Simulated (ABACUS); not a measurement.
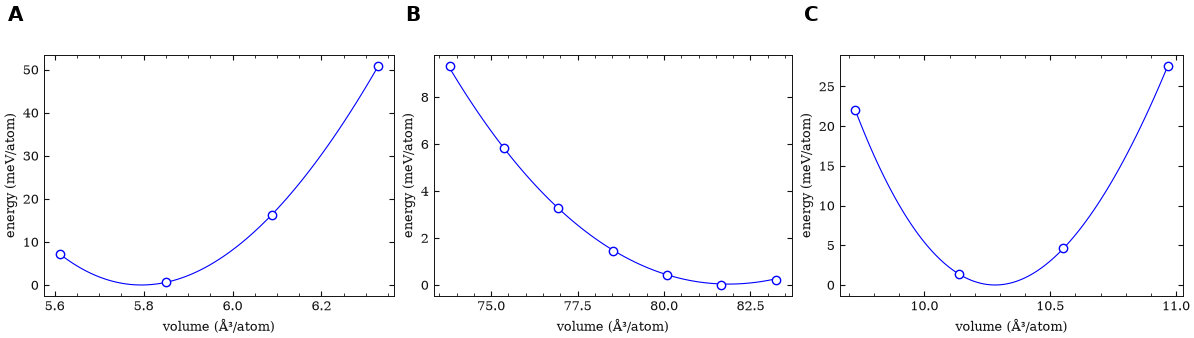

Each panel shows the energy against volume for one of these solids: BN, P6_3mc (No. 186); K, Im-3m (No. 229); SiC, F-43m (No. 216).

Computed with ABACUS 3.10.1: DFT in plane waves or numerical atomic orbitals with pseudopotentials, no spin polarisation; energies at scaled volumes of the given cell, shape and fractions fixed, counted from the fit's minimum, third-order Birch-Murnaghan fit. Level: HCTH407.

Which panel belongs to which solid?

Answer. A is BN (energy from 0.61 meV/atom to 50.80 meV/atom, V0 5.795 Å³/atom, B0 379 GPa); B is K (energy from 0.00 meV/atom to 9.32 meV/atom, V0 81.86 Å³/atom, B0 3.2 GPa); C is SiC (energy from 1.34 meV/atom to 27.55 meV/atom, V0 10.28 Å³/atom, B0 215 GPa).

For BN, limits of the calculation: the atomic fractions, and in a volume scan the shape, are frozen while scaling, which makes layered, chain and framework solids too stiff.

Time and hardware: 16 of the runs behind this (HCTH407 equation of state) needed 3.5 to 17 s of wall time each (median 7.7 s), on 4 MPI ranks of various AMD EPYC and Intel Xeon processors. The hosts were shared, so the times are rough.
